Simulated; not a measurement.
System: zincblende AlAs, space group F-43m (No. 216), 2 atoms in the primitive cell. The cell is scaled uniformly. Level of theory: revPBE with D4 dispersion, all-electron LAPW, no spin polarisation, no spin-orbit coupling, 8×8×8 k mesh, Fermi-Dirac smearing of 0.1 eV.

At 22.67 Å³/atom the lowest conduction levels at the points plotted lie 1.50 eV (X), 2.16 eV (Γ), 2.22 eV (L) and 2.30 eV (K) above the valence top at Γ.

How does each level move from 21.31 Å³/atom to 24.04 Å³/atom?

X rises by 0.22 eV, Γ falls by 0.95 eV, L falls by 0.45 eV and K rises by 0.07 eV. Straight lines against ln V have slopes of +1.8 eV at X, −7.9 eV at Γ, −3.7 eV at L and +0.6 eV at K.

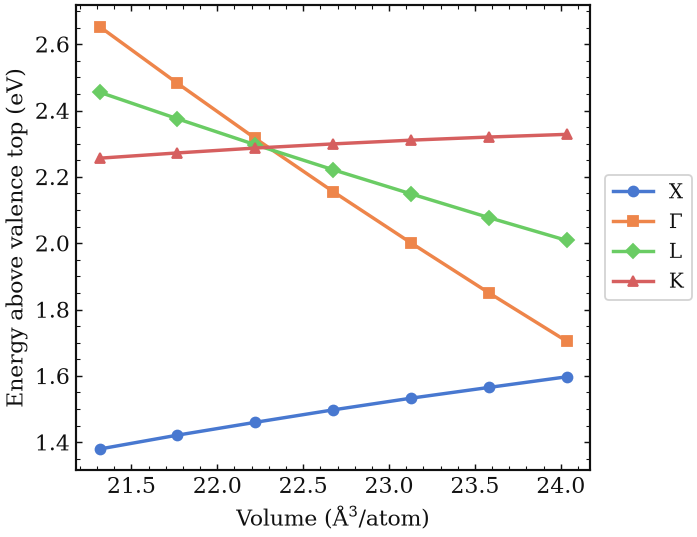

Lowest conduction level at each named k point, counted from the valence-band top at Γ.

| volume | X (eV) | Γ (eV) | L (eV) | K (eV) | pressure (GPa) |
| --- | --- | --- | --- | --- | --- |
| 21.31 Å³/atom | 1.38 | 2.65 | 2.46 | 2.26 | 4.4 |
| 21.77 Å³/atom | 1.42 | 2.48 | 2.38 | 2.27 | 2.5 |
| 22.22 Å³/atom | 1.46 | 2.32 | 2.30 | 2.29 | 0.8 |
| 22.67 Å³/atom | 1.50 | 2.16 | 2.22 | 2.30 | −0.7 |
| 23.13 Å³/atom | 1.53 | 2.00 | 2.15 | 2.31 | −2.1 |
| 23.58 Å³/atom | 1.57 | 1.85 | 2.08 | 2.32 | −3.3 |
| 24.04 Å³/atom | 1.60 | 1.70 | 2.01 | 2.33 | −4.4 |

Spin-orbit coupling is left out, which matters for As. LDA, GGA and most meta-GGA functionals understate gaps.

Timing: 7 timed runs behind this (revPBE+D4 single point; inputs of 2 atoms) took 9.8 to 16 s of wall time each (median 11 s), on one thread of Intel Xeon at 2.7 GHz. Launch command: `dft run input.yaml --threads 1 --pin off --max-ram 3072MiB --backend cpu --events-out ev --progress --plain --runs-dir out`. The hosts were shared with other jobs. The program was a development build.
